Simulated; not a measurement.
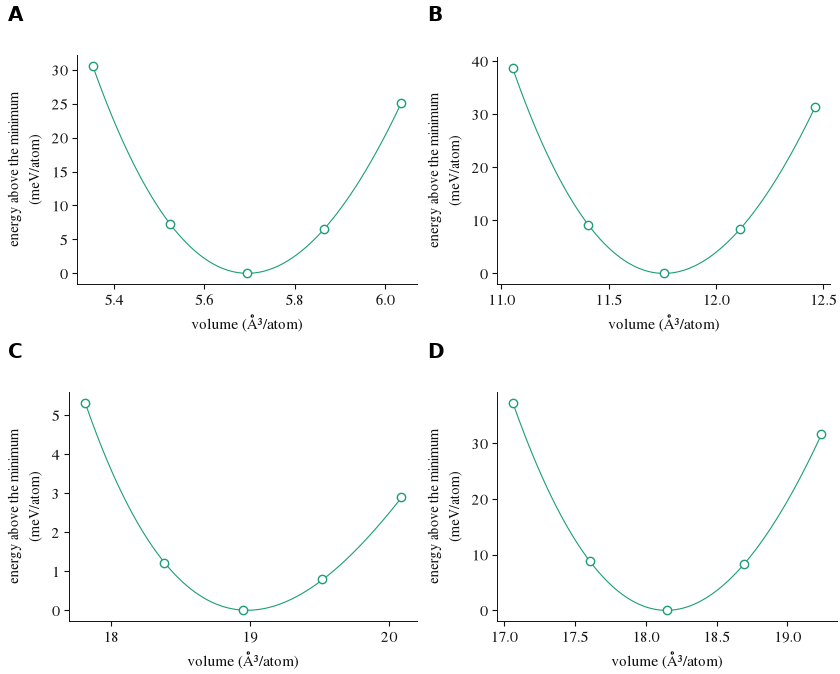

Each panel shows the energy above the minimum against volume for one of these solids: C, Fd-3m (No. 227); HfN, Fm-3m (No. 225); Nb, Im-3m (No. 229); SnO, P4/nmm (No. 129).

Calculation: third-order Birch-Murnaghan fit to density functional energies at scaled volumes of the given relaxed cell, shape and atoms relaxed at each volume (as far as symmetry leaves them free); energies count from the fitted minimum; plane waves with PAW datasets, Γ-centred k mesh. Level: PBE, no spin polarisation.

Match the panels to the solids.

A is C (energy above the minimum from 0.0 meV/atom to 30.6 meV/atom, V0 5.695 Å³/atom, B0 432 GPa); B is HfN (energy above the minimum from 0.0 meV/atom to 38.7 meV/atom, V0 11.76 Å³/atom, B0 263 GPa); C is SnO (energy above the minimum from 0.0 meV/atom to 5.3 meV/atom, V0 18.98 Å³/atom, B0 18.3 GPa); D is Nb (energy above the minimum from 0.0 meV/atom to 37.3 meV/atom, V0 18.15 Å³/atom, B0 168 GPa).

For HfN, limits of the calculation: no spin polarisation, a magnetic state may lie lower.

For SnO, limits of the calculation: a crossing between the sampled k points may be missed; pressure derivative unusual.

Timing: 20 of the runs behind this took 0.5 to 58 s of wall time each (median 1.5 s), on 1 to 4 threads of various AMD EPYC, Arm Neoverse and Intel Xeon processors. The hosts were shared with other jobs. The program was a development build.
